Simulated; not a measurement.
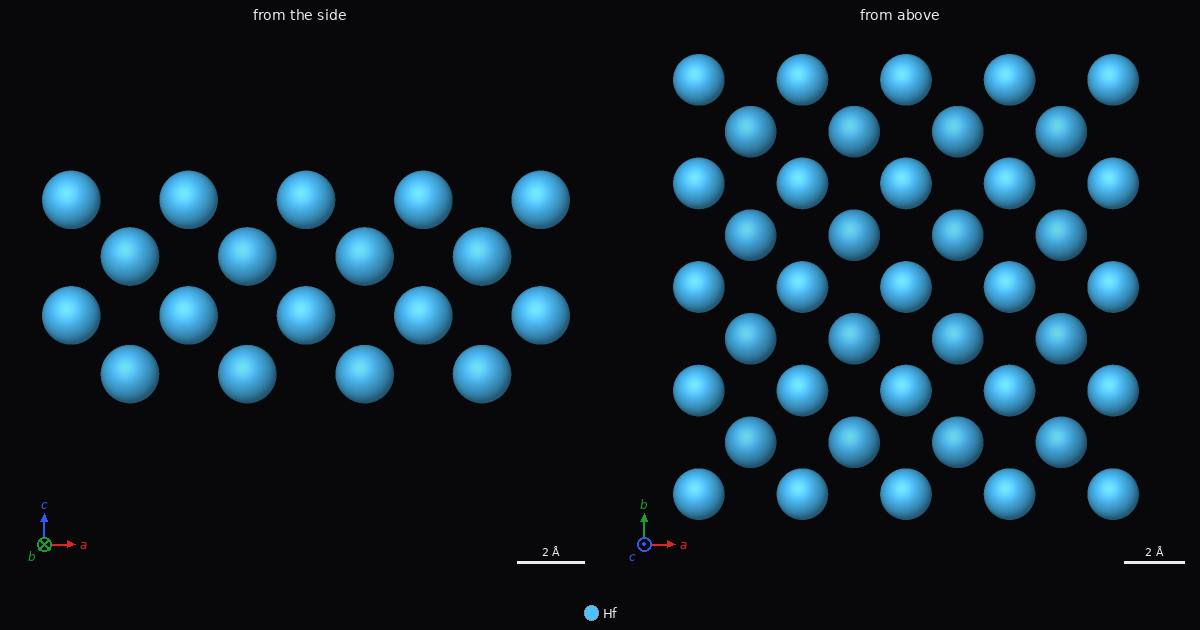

A spheres-only picture of a periodic slab, seen from the side and from above. The surface normal points up in side views; the vacuum is left out. 2×2 cells are drawn in the plane, with atoms at the edges repeated.

The cell holds 16 Hf. The slab was cut from bulk Hf (Im-3m).

Q: Read the thickness off the scale bar.

A: About 5 Å from the lowest to the highest atom.

Q: Give the sequence of planes from the top.

A: Four planes: Hf / Hf / Hf / Hf.

Q: On which plane does the slab lie?

A: (1 0 0).

The calculation used DFT PBE+D3(BJ), scalar-relativistic, plane waves, PAW, with an energy cutoff of 420 eV, a 3×3×1 mesh of k-points, Gaussian smearing of 0.1 eV, no spin polarisation.

Q: What work functions does the calculation give?

A: 3.38 eV on both faces.

Its origin is a structure based on an entry of the Crystallography Open Database, from which, or from its relaxed cell, a slab was cut. The atoms were relaxed in a fixed cell with the program, DFT PBE+D3(BJ), scalar-relativistic, plane waves, PAW, but for eight held in place.

Cost: a run of the PBE+D3(BJ) relaxation behind this (16 atoms in its input) needed 30 s (wall time) on 4 threads of AMD EPYC 9R45 (Zen 5), with a peak memory of 3.2 GiB. The host was shared with other jobs. The program was a development build.
